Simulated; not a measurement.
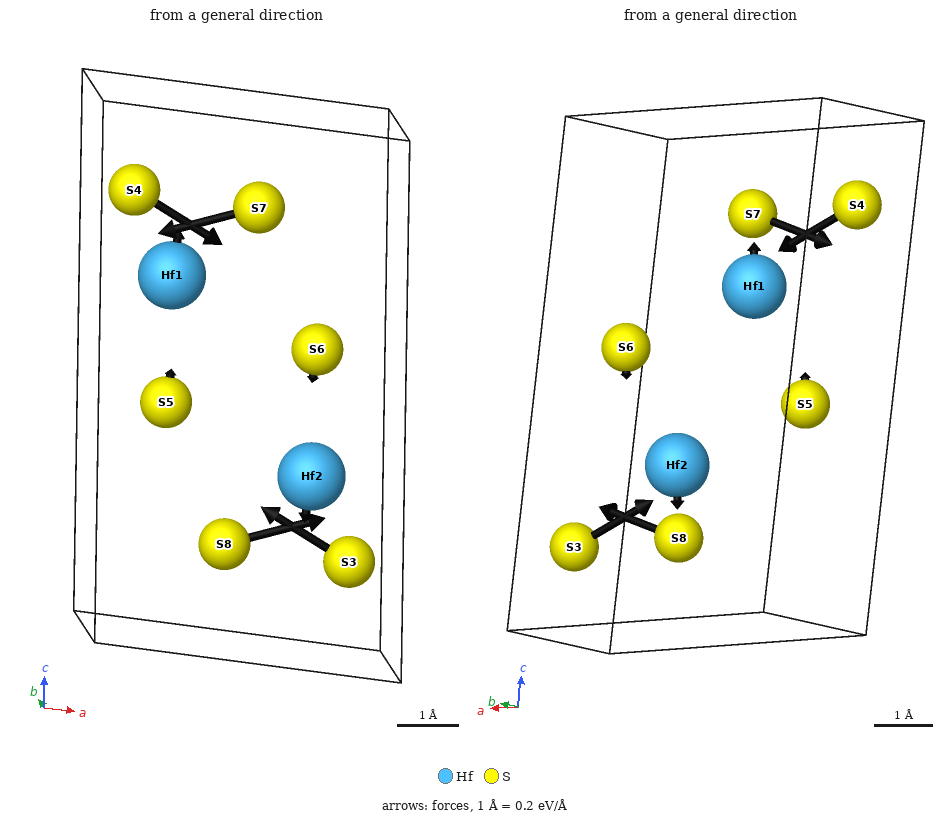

The figure gives a spheres-only picture of the atoms, viewed from two general directions. One simulation cell is framed, with atoms on its boundary repeated. The arrows are the computed forces on the atoms.

System: HfS3. Theory: DFT, PBE0, plane waves, PAW. Numerical settings: plane waves up to 420 eV, a 4×4×2 grid in reciprocal space, no spin polarisation.

> Do the forces show a relaxed structure?

No. The atoms still feel forces of up to about 0.27 eV/Å, far above a usual threshold of 0.01 to 0.03 eV/Å.

> Where does the largest force act?

S3, S4, S7 and S8, about 0.27 eV/Å.

The cell started as a structure listed in the Materials Project. Earlier steps of the study may have refined or changed the cell and positions. It was the input of a calculation with the program.

Run time: the PBE0 single point behind this (8 atoms in its input) took 2.6 min of wall time on 4 threads of Arm Neoverse V1, with a peak memory of 2.9 GiB. The host was shared with other jobs. The program was a development build.
